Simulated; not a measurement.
# Single-point calculation, with input and output: In5P4

- system: In5P4 (slab, 9 atoms in the cell)
- method: DFT PBE, scalar-relativistic, plane waves, PAW, no spin polarisation

The structure derives from an entry of the Crystallography Open Database. It belongs to a series of runs on one base structure; here: repeats removed: -1. Figures and captions count atoms from 1; the log counts them from 0 in places.

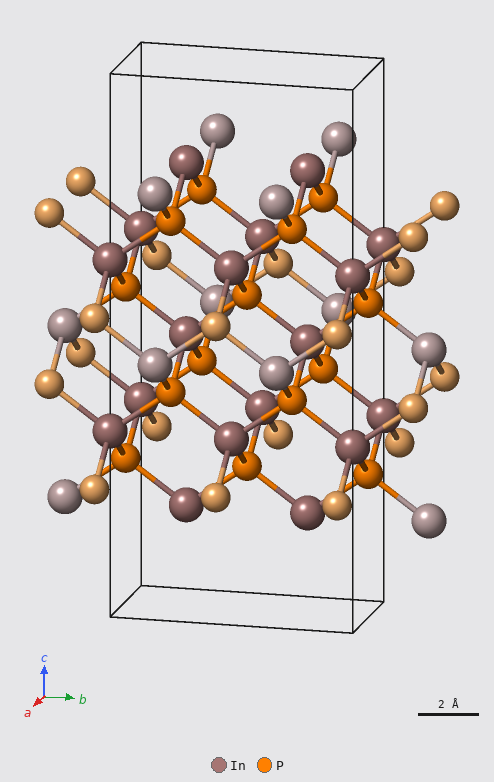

The structure (ball-and-stick view of the 1 × 2 repeat of the cell, with the vacuum cut short, seen slightly off an axis; neighbours outside the cell are drawn fainter). An atom can appear more than once, as a periodic image.

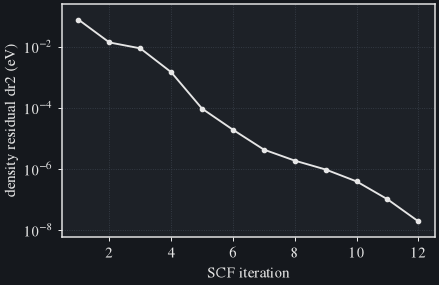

Convergence of the self-consistent field: density residual dr2 against the SCF iteration. The residual falls at every step.

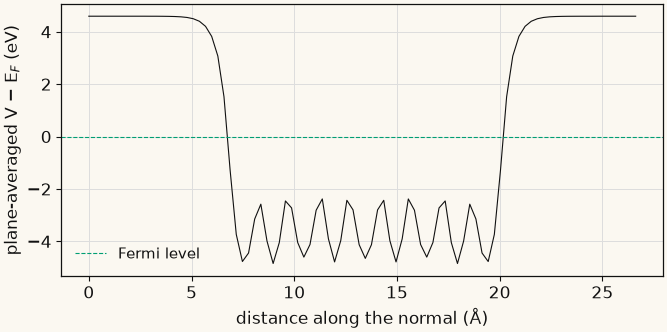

Plane average of the electrostatic potential energy of an electron across the cell, from the Fermi level. The vacuum level lies 4.59 eV above the Fermi level.

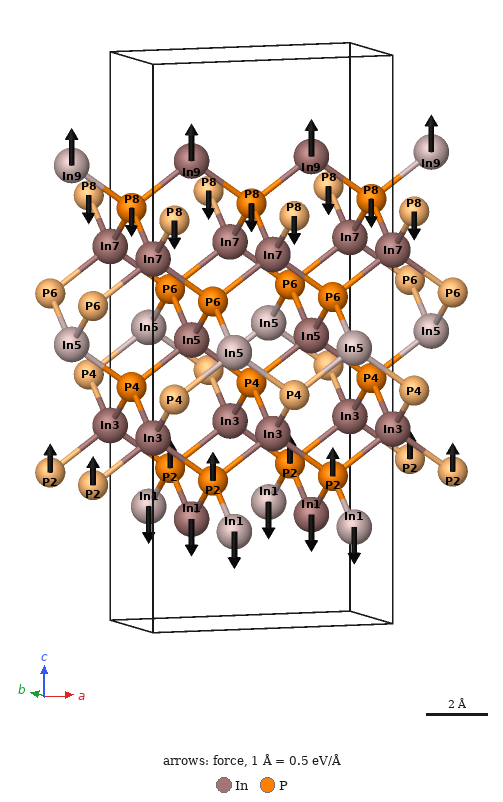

Forces on the atoms as black arrows (ball-and-stick view of the 2 × 1 repeat of the cell, with the vacuum cut short, seen slightly off an axis; neighbours outside the cell are drawn fainter; atoms are numbered from 1 in the order of the input); the smallest are left out. The largest act on In1, In9 (0.63 eV/Å); P2, P8 (0.48 eV/Å). The geometry is not a stationary point of this energy.

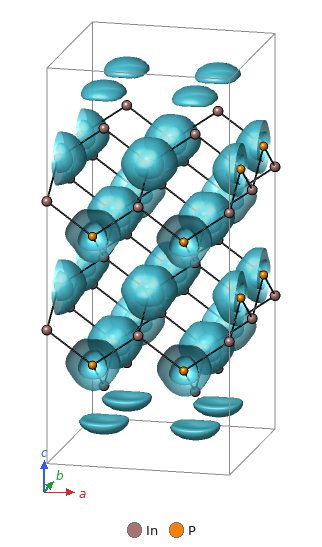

Isosurface of the ELF at 0.7 (cyan), seen slightly off an axis. Only the valence region is drawn (cores and ρ < 0.01 e/Å³ removed). Sticks mark near contacts. Values along some short contacts: In–P (2.58 Å): the ELF is about 0.50 at the midpoint. In a PAW calculation such maps are meaningful between the atoms, not at the nuclei.

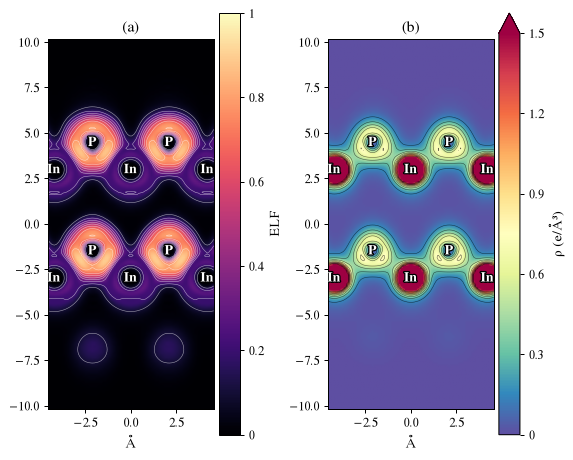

(a) electron localisation function; (b) valence electron density on the (100) plane of the calculation cell, a cut from vacuum to vacuum. In–P (2.58 Å): ρ is about 0.42 e/Å³ halfway; the ELF is about 0.55 at the midpoint. The density dies away to nearly zero in the vacuum.

The input that produced these results follows, with the program's output.

## Input file
```yaml
crystal:
  lattice:
    - [4.2144047889, 0.0, 0.0]
    - [0.0, 4.2144047889, 0.0]
    - [0.0, 0.0, 26.9201368196]
  atoms:
    - { symbol: In, position: [0.5, 0.5, 0.278601853] }
    - { symbol: P, position: [0.5, 0.0, 0.3339513897] }
    - { symbol: In, position: [0.0, 0.0, 0.3893009265] }
    - { symbol: P, position: [0.0, 0.5, 0.4446504632] }
    - { symbol: In, position: [0.5, 0.5, 0.5] }
    - { symbol: P, position: [0.5, 0.0, 0.5553495368] }
    - { symbol: In, position: [0.0, 0.0, 0.6106990735] }
    - { symbol: P, position: [0.0, 0.5, 0.6660486103] }
    - { symbol: In, position: [0.5, 0.5, 0.721398147] }
basis:
  ecutwfc: 420
kpoints:
  mp_grid: { grid: [8, 8, 1] }
hamiltonian:
  xc: pbe
scf:
  occupations: { method: gaussian, width: 0.05 }
output:
  forces: true
  stress: true
  eigenvalues: true
  write_density: true
  write_potential: true
  elf: true
  volumetric_format: npy
efield:
  axis: 3
  dipole_correction: true
  ramp_width: 0.04
```

Command:
```bash
dft run input.yaml --threads 1 --pin off --max-ram 2560MiB --backend cpu --events-out ev --progress --plain --runs-dir out
```

## Output
```
Engine: dft, x86_64-unknown-linux-gnu
Pseudopotentials: kind: paw
Pseudopotential: In, paw, valence charge 13, recommended cutoff 420 eV (normal), In.paw
Pseudopotential: P, paw, valence charge 5, recommended cutoff 420 eV (normal), P.paw
Functional definition: PBE
  parameter kappa = 0.804
  parameter beta = 0.06672455060314922
  exchange = pbe_x(kappa = kappa, mu = beta*pi^2/3)
  correlation = pbe_c(beta = beta)
Crystal: 9 atoms, lattice volume = 478.134 Å³
Basis set: ecut = 420 eV, 9213 PW (Γ), exchange–correlation on 60×60×360 points (8 copies of the dense FFT grid, shifted against one another)
Bands: 52, of which v1, the nominal top of the filled ones, is band 43 counted from 1 (42 counted from 0)
Symmetry: 4 space group operations
k-points: 25 of 64
Non-local potential: In, projectors of the file, l = 0: 2, l = 1: 2, l = 2: 2, l = 3: 2
Non-local potential: P, projectors of the file, l = 0: 2, l = 1: 2, l = 2: 2
PAW form: soft (Blöchl's): semilocal exchange-correlation on the pseudo side does not see the compensation charge
PAW one-centre angular grid: In, 590 points (default); XC on 64 Gauss nodes
PAW one-centre angular grid: P, 110 points (default); XC on 64 Gauss nodes
Initial density: superposition of atomic densities (neutral atoms: chi_scale 0, normalization atom), corrected by the library's trained network
Initial wavefunctions: pseudopotential atomic-orbital guess
Functional: x = pbe(κ = 0.804, μ = 0.2195149727645171), c = pbe(β = 0.06672455060314922)
SCF iter   1: F=—  HF=-31011.468487 eV  |F-HF|=—  |Δ(HF+E_count)|=         —  Δρ=2.04e-3  dr2=7.62e-2  ethr=1.77e-3  p=0.000 e·Å  D=5.60e-14 V/Å  ΔV_dip=-0.00 eV  dr2_dipole=7.92e-6  V_vac-E_F(+/−)=4.60/4.61 eV  ⟨swp⟩=9.7  Hψ=5968  notcnv=0  defer=25
efield: sawtooth ramp at fractional position 0.9800 (placed from the atoms, in the widest stretch of the axis that holds none; the zero of the levels goes with the place), width 0.0400; the density the first Hamiltonian is built on has a dipole p = 0.000 e·Å; the dipole correction subtracts the counter field D = 5.60e-14 V/Å, which shifts the + side's vacuum level by -0.00 eV against the − side's; the planar-averaged density in the ramp window peaks in size at 1.9e-5 e/Å³
preconditioner: auto → LDOS  [metal: Δε(μ)=0.027 eV  Ē_g=12.991 eV  σ=0.050 eV  W_gap=0.29  n_scr=68 (ndim 8)  ℏωp=15.7 eV  f_vac=0.437  D(μ)=10.94/eV (n_scr^D=60)  β→1.0]
SCF iter   2: F=—  HF=-31011.459571 eV  |F-HF|=—  |Δ(HF+E_count)|=   8.92e-3  Δρ=1.03e-3  dr2=1.37e-2  ethr=8.96e-5  p=-0.000 e·Å  D=-2.23e-6 V/Å  ΔV_dip=0.00 eV  dr2_dipole=5.50e-6  V_vac-E_F(+/−)=4.60/4.60 eV  ⟨swp⟩=3.4  Hψ=2952  notcnv=0  defer=66
SCF iter   3: F=—  HF=-31011.458948 eV  |F-HF|=—  |Δ(HF+E_count)|=   6.23e-4  Δρ=4.86e-4  dr2=8.79e-3  ethr=1.61e-5  p=0.000 e·Å  D=3.49e-7 V/Å  ΔV_dip=-0.00 eV  dr2_dipole=2.31e-7  V_vac-E_F(+/−)=4.59/4.59 eV  ⟨swp⟩=2.0  Hψ=2249  notcnv=0  defer=66
SCF iter   4: F=—  HF=-31011.458214 eV  |F-HF|=—  |Δ(HF+E_count)|=   7.34e-4  Δρ=2.34e-4  dr2=1.46e-3  ethr=1.03e-5  p=0.000 e·Å  D=1.08e-6 V/Å  ΔV_dip=-0.00 eV  dr2_dipole=1.54e-8  V_vac-E_F(+/−)=4.59/4.59 eV  ⟨swp⟩=2.0  Hψ=1440  notcnv=0  defer=66
SCF iter   5: F=—  HF=-31011.458088 eV  |F-HF|=—  |Δ(HF+E_count)|=   1.26e-4  Δρ=9.43e-5  dr2=9.37e-5  ethr=1.72e-6  p=0.000 e·Å  D=4.58e-7 V/Å  ΔV_dip=-0.00 eV  dr2_dipole=8.17e-8  V_vac-E_F(+/−)=4.59/4.59 eV  ⟨swp⟩=2.0  Hψ=1448  notcnv=0  defer=66
SCF iter   6: F=—  HF=-31011.458029 eV  |F-HF|=—  |Δ(HF+E_count)|=   5.88e-5  Δρ=4.88e-5  dr2=1.91e-5  ethr=1.10e-7  p=-0.000 e·Å  D=-2.98e-7 V/Å  ΔV_dip=0.00 eV  dr2_dipole=8.79e-10  V_vac-E_F(+/−)=4.59/4.59 eV  ⟨swp⟩=2.0  Hψ=2345  notcnv=0  defer=66
SCF iter   7: F=—  HF=-31011.458029 eV  |F-HF|=—  |Δ(HF+E_count)|=   3.67e-7  Δρ=1.91e-5  dr2=4.29e-6  ethr=2.25e-8  p=-0.000 e·Å  D=-4.31e-7 V/Å  ΔV_dip=0.00 eV  dr2_dipole=1.31e-11  V_vac-E_F(+/−)=4.59/4.59 eV  ⟨swp⟩=2.0  Hψ=2297  notcnv=0  defer=66
SCF iter   8: F=—  HF=-31011.458030 eV  |F-HF|=—  |Δ(HF+E_count)|=   8.20e-7  Δρ=7.33e-6  dr2=1.87e-6  ethr=5.04e-9  p=-0.000 e·Å  D=-2.88e-7 V/Å  ΔV_dip=0.00 eV  dr2_dipole=3.89e-10  V_vac-E_F(+/−)=4.59/4.59 eV  ⟨swp⟩=2.0  Hψ=2005  notcnv=0  defer=66
SCF iter   9: F=—  HF=-31011.458030 eV  |F-HF|=—  |Δ(HF+E_count)|=   1.42e-7  Δρ=4.88e-6  dr2=9.57e-7  ethr=2.20e-9  p=-0.000 e·Å  D=-2.02e-7 V/Å  ΔV_dip=0.00 eV  dr2_dipole=8.86e-11  V_vac-E_F(+/−)=4.59/4.59 eV  ⟨swp⟩=2.0  Hψ=1274  notcnv=0  defer=66
SCF iter  10: F=—  HF=-31011.458030 eV  |F-HF|=—  |Δ(HF+E_count)|=   6.21e-8  Δρ=3.97e-6  dr2=3.91e-7  ethr=1.13e-9  p=-0.000 e·Å  D=-9.98e-8 V/Å  ΔV_dip=0.00 eV  dr2_dipole=7.71e-10  V_vac-E_F(+/−)=4.59/4.59 eV  ⟨swp⟩=2.4  Hψ=1585  notcnv=0  defer=66
SCF iter  11: F=—  HF=-31011.458030 eV  |F-HF|=—  |Δ(HF+E_count)|=   5.42e-8  Δρ=2.07e-6  dr2=1.02e-7  ethr=4.60e-10  p=-0.000 e·Å  D=-3.58e-8 V/Å  ΔV_dip=0.00 eV  dr2_dipole=5.59e-10  V_vac-E_F(+/−)=4.59/4.59 eV  ⟨swp⟩=3.0  Hψ=2326  notcnv=0  defer=66
SCF iter  12: F=-31011.458030 eV  HF=-31011.458030 eV  |F-HF|=4.97e-9  |Δ(HF+E_count)|=   1.55e-8  Δρ=1.06e-6  dr2=1.93e-8  ethr=1.18e-10  p=0.000 e·Å  D=1.98e-9 V/Å  ΔV_dip=-0.00 eV  dr2_dipole=2.98e-10  V_vac-E_F(+/−)=4.59/4.59 eV  ⟨swp⟩=20.4  Hψ=11119  notcnv=0
SCF 1 converged in 12 iterations: F = -31011.458030 eV  dr2 = 1.93e-8
  greatest PAW one-centre occupation: 0.983 electrons in one spin orbital (limit 2), on the In atom at site 8 (counted from 0), in its partial waves of l = 2
WARN: The output density's exchange-correlation potential varies sharply where the density is thin. Do not read a vacuum level from v_tot or v_xc, or from such a field of the output density. On a cell that repeats whose density bears no net charge and no dipole along the vacuum's axis use v_es (v_loc + v_h of the components); under efield.dipole_correction with no amplitude use v_es + v_field, which holds any external_charges[].barrier, or the levels of the report's work_function block, which leave it out; under a non-zero efield.amplitude the vacuum is tilted and has no level; on a cell that repeats and bears such a dipole with no correction it is tilted too, and efield.dipole_correction with no amplitude gives each side of its ramp a level where efield: is served; in a cell that repeats whose density bears a net charge (total_charge, or a fill off its count) it is curved and has none; of a slab under crystal.periodic whose density bears no net charge use v_es, which has a level on each side, short of where the two are joined; of another it falls or rises all the way out and has none; of a slab beside external_charges read slab_vacuum_level instead, which it has where they leave it neutral. The grid or the basis barely resolves most such structure, and the values can differ between equally converged runs; as a rule a tighter scf.convergence.dr2_threshold does not remove it. Where the density itself ripples (under the LDA too) a higher basis.ecutwfc lessens it. The files hold the spikes' plane waves up to the density's cutoff. Files: v_tot_of_output_density and the like, and their columns of v_z.tsv (output.write_potential); v_xc_of_output_density and the like, and their columns of v_comp_z.tsv (output.write_potential_components). Measured: with its Gaussian average of σ = 0.25 Å subtracted twice, the exchange-correlation potential is over 0.1 eV at 199 of the grid points where the equally averaged density (valence and model cores) is under 1e-3 e/Å³, and 0.331 eV at the most among them, at an averaged density of 4.4e-8 e/Å³. The input density's (outcome.potential() and, of a run that writes arrays, v_tot and v_xc) is over 0.1 eV, so measured, at 16 points of its own thin density, 0.147 eV at the most. See output.write_potential in the manual, Limitations
SCF converged after 12 iterations
Free energy (F): -31011.458030 eV
Harris-Foulkes:  -31011.458030 eV  (|F-HF|=4.97e-9)
Internal energy: -31011.443519 eV  (E = F + TS)
E sigma→0 (E₀):  -31011.450775 eV
Entropy (-TS):   -0.014510 eV (-1.612 meV/atom)
Fermi energy:    1.305068 eV
Dipole field:    D = 0.000015 V/Å  (p = 0.000040 e·Å, saw-weighted, corrected)
Work function:   Φ+ = 4.5935 eV   Φ− = 4.5939 eV
Levels:          The Fermi level and band energies are counted from a zero that moves with the ramp; work functions are not
--- Per-component energies (eV) ---
  E_band       = -769.017903
  E_kinetic    = 1487.242226
  E_local      = -45094.255705  (includes V_loc(G=0)·N_el)
  E_nonlocal   = 1970.793481
  E_hartree    = 21571.337655
  E_xc         = -1319.008596
  E_vxc        = -734.238147  (∫ρ·V_xc dr)
  E_paw        = -23048.524282  (= ΣΔE_a)
  E_vpaw       = -1541.257848  (= ΣTr[D̂ρ^β])
  E_aug_tail   = 0.000139  (compensation charges beyond the density's cutoff)
  E_efield     = 0.000000  (sawtooth field / dipole correction)
  E_vefield    = 0.000000  (∫n·V_field dr)
  E_ewald      = 13420.971565
  E_smearing   = -0.014510  (= −TS)
  E_closure    = -0.000000  (closes the sum)
  Σ components = -31011.458030   (vs F -31011.458030, Δ=0.00e0)
--- Forces (eV/Å), atoms counted from 1 ---
  atom   1  In     0.00000000     0.00000000    -0.62676164
  atom   2  P      0.00000000     0.00000000     0.48497255
  atom   3  In     0.00000000     0.00000000     0.11930994
  atom   4  P      0.00000000     0.00000000     0.01222973
  atom   5  In     0.00000000     0.00000000    -0.00000042
  atom   6  P      0.00000000     0.00000000    -0.01223001
  atom   7  In     0.00000000     0.00000000    -0.11931001
  atom   8  P      0.00000000     0.00000000    -0.48496578
  atom   9  In     0.00000000     0.00000000     0.62675337
  max |Σ_I F_I| component: 2.27e-6 eV/Å
--- Stress (GPa, compression-positive) ---
        0.349369       0.000000       0.000000
        0.000000       0.349374       0.000000
        0.000000       0.000000       0.800092
  P = ⅓ Tr σ = 0.4996 GPa (4.996 kbar)
--- Band table (eV; the first three rows and the last of 25) ---
  k-point 0: bands = ["-13.3387", "-13.3039", "-13.2267", "-13.1962", "-13.1962", "-13.1799", "-13.1799", "-13.1215", "-13.1215", "-13.1195", "-13.1140", "-13.0942", "-13.0923", "-13.0700", "-13.0672", "-13.0668", "-13.0339", "-12.9532", "-12.9532", "-12.9468", "-12.9468", "-12.9339", "-12.9339", "-12.8861", "-12.8860", "-10.1372", "-9.7125", "-9.0914", "-8.4430", "-4.4540", "-3.7654", "-2.6156", "-1.2484", "-1.1062", "-1.1062", "-0.6806", "-0.6806", "-0.0544", "-0.0544", "0.2539", "0.5909", "0.5909", "1.4368", "2.7370", "2.8355", "3.1267", "3.3221", "3.4911", "3.6046", "3.7991", "4.5209", "4.9441"]
  k-point 1: bands = ["-13.3325", "-13.3000", "-13.2294", "-13.2069", "-13.1941", "-13.1818", "-13.1800", "-13.1298", "-13.1244", "-13.1153", "-13.1103", "-13.0864", "-13.0849", "-13.0721", "-13.0679", "-13.0645", "-13.0362", "-12.9555", "-12.9531", "-12.9489", "-12.9483", "-12.9456", "-12.9334", "-12.8853", "-12.8783", "-10.0305", "-9.6170", "-9.0179", "-8.4051", "-4.4237", "-3.8010", "-2.8253", "-1.7574", "-1.4444", "-1.0196", "-0.9050", "-0.6835", "-0.6124", "-0.0203", "0.0051", "0.5738", "1.0990", "1.2447", "2.8242", "3.0728", "3.3125", "3.5501", "3.8633", "4.0051", "4.3183", "4.5714", "4.9178"]
  k-point 2: bands = ["-13.3189", "-13.2941", "-13.2468", "-13.2271", "-13.1885", "-13.1803", "-13.1771", "-13.1438", "-13.1321", "-13.1079", "-13.1011", "-13.0777", "-13.0704", "-13.0700", "-13.0685", "-13.0570", "-13.0416", "-12.9705", "-12.9608", "-12.9543", "-12.9522", "-12.9520", "-12.9323", "-12.8836", "-12.8615", "-9.7259", "-9.3528", "-8.8351", "-8.3506", "-4.4032", "-3.9997", "-3.3626", "-2.6635", "-2.0128", "-1.7585", "-0.8748", "-0.7749", "-0.4280", "-0.0362", "0.0542", "0.4953", "0.8979", "1.2621", "2.4954", "3.1309", "3.3336", "3.6379", "4.0056", "4.7517", "5.1323", "5.1376", "5.2256"]
  k-point 24: bands = ["-13.3448", "-13.3448", "-13.2998", "-13.2998", "-13.1298", "-13.1298", "-13.1283", "-13.1261", "-13.1127", "-13.1106", "-13.1004", "-13.0890", "-13.0841", "-13.0575", "-13.0337", "-13.0043", "-13.0041", "-12.9801", "-12.9801", "-12.9750", "-12.9750", "-12.9632", "-12.9632", "-12.8362", "-12.8362", "-8.1041", "-8.1041", "-8.0425", "-8.0425", "-4.6205", "-4.5658", "-4.5526", "-3.7565", "-3.7421", "-1.7339", "-1.6420", "-1.6420", "-1.5577", "-1.4390", "-1.3440", "-1.3440", "1.2470", "1.3344", "1.6245", "1.6245", "3.4582", "3.4957", "3.4957", "3.9911", "4.2899", "5.2113", "5.2113"]
```

## Key numbers

| quantity | value |
| --- | --- |
| outcome | converged |
| electrons treated | 85 |
| free energy | −31011.4580 eV |
| work function, top face | 4.59 eV |
| work function, bottom face | 4.59 eV |
| Fermi energy | 1.305 eV |
| gap on the k-point mesh | none (metallic) |
| work function (upper face) | 4.59 eV |
| largest force (length of the vector) | 0.627 eV/Å |
| hardware | 1 thread of AMD EPYC (Zen 5), 16 GiB of memory available, shared host |
| wall time | 33 s |
| peak memory | 0.84 GiB |

## Remarks

Warnings of the run: the exchange-correlation potential is rough where the density is thin.
